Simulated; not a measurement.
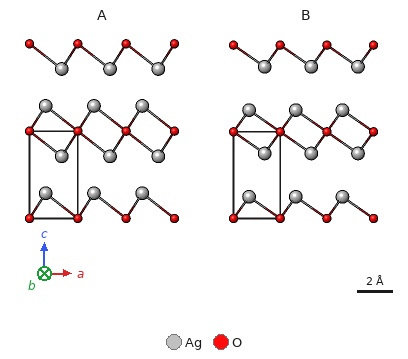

Two geometries of solid Ag$_{2}$O (built on the Ag2O-type type), drawn at one scale. One is the start of a relaxation, the other its converged end. Style: ball-and-stick. Shown: the cell of the calculation, repeated 3 × 1 × 2 with one cell outlined, along the b axis.

The calculation used DFT PBE, scalar-relativistic, plane waves, PAW. Set-up: plane-wave cutoff 420 eV; k-point mesh 12 × 12 × 8; occupations gaussian; smearing width 0.05 eV; no spin polarisation; cell and atoms relaxed; force threshold 0.01 eV/Å; at most 60 steps.

### Which geometry has the lower energy?

Structure A is the relaxed one. The largest moves relative to the cell, 0.19 Å, are those of Ag atoms. O stays in place. The drawn cell changes as follows: a = b 3.082 → 3.190 Å (+3.5 %), c 4.957 → 4.995 Å (+0.8 %); the volume changes by +7.9 %. Near-neighbour distances that change, for instance: Ag–Ag 3.051 → 2.801 Å, Ag–O 2.169 → 2.339 Å. Bond angles that change, for instance: Ag–O–Ag 89.4° → 94.0°, O–Ag–O 90.6° → 86.0°, Ag–O–Ag 90.6° → 86.0°. The space group stays P-3m1 (No. 164). Over 5 accepted moves (7 points after the start) the energy falls by 266 meV per atom. Largest force component: 3.3 eV/Å at the start, 0.0001 eV/Å at the end. Pressure: 22.55 GPa at the start and 0.01 GPa at the end. The SCF was repeated twice at an unchanged geometry on a basis and grid sized afresh for the cell, which shifted the energy by 3.1 meV per atom at most. Cost: 26 s on 2 threads of Arm Neoverse V2, with other jobs on the host, peak memory 0.41 GiB.

Limits of the set-up: layers or molecules are held without a dispersion correction, so their spacing is unreliable.
